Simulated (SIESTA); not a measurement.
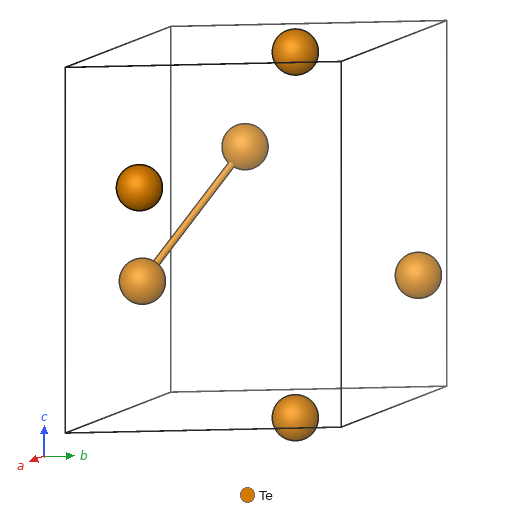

System: Te, space group P3_121 (No. 152). The picture shows the conventional cell.

The given structure:
```
CELL_PARAMETERS angstrom
4.45400 0.00000 0.00000
-2.22700 3.85728 0.00000
0.00000 0.00000 5.92400
ATOMIC_POSITIONS crystal
Te 0.73100 0.73100 0.00000
Te 0.00000 0.26900 0.66667
Te 0.26900 0.00000 0.33333
```

How it was computed, with SIESTA 5.4.2: DFT in numerical atomic orbitals with pseudopotentials, no spin polarisation; energies at scaled volumes of the given cell, shape and fractions fixed, counted from the fit's minimum, third-order Birch-Murnaghan fit. Level: PBEsol.

- k mesh: 7×7×5
- occupations: Fermi–Dirac
- smearing width: 0.05 eV
- potentials: PseudoDojo 0.4 standard, converted to PSML, two zetas on semicore shells
- program settings: basis DZP, mesh cutoff 500 Ry

Predict the energy and pressure against volume. The volume takes the values 31.89, 32.57, 33.25, 33.93, 34.60, 35.28, 35.96 Å³/atom.

A third-order Birch–Murnaghan fit gives V0 = 34.15 Å³/atom, B0 = 48.3 GPa and B′ = 4.8. The energy is 25.76 meV/atom at volume 31.89 Å³/atom and 13.04 meV/atom at 35.96 Å³/atom; the lowest computed point is at volume 33.93 Å³/atom (0.05 meV/atom), in a single well. The pressure falls from 3.94 GPa at volume 31.89 Å³/atom to −2.18 GPa at 35.96 Å³/atom, and changes sign near 34.18 Å³/atom.

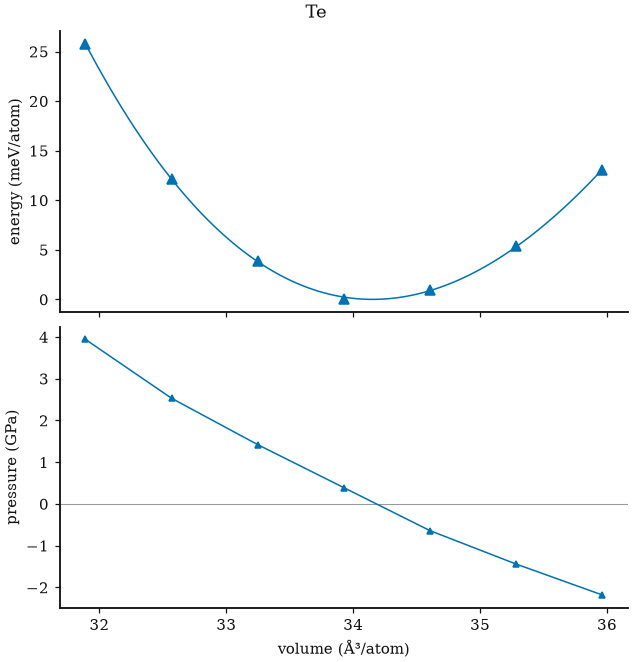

Note: mulliken charges mean little with such far-reaching orbitals; the atomic fractions, and in a volume scan the shape, are frozen while scaling, which makes layered, chain and framework solids too stiff.

Time and hardware: a run of the PBEsol equation of state behind this (3 atoms in its input) took 2.5 min on one thread of Arm Neoverse V2. The host was shared with other jobs, which can slow a run.
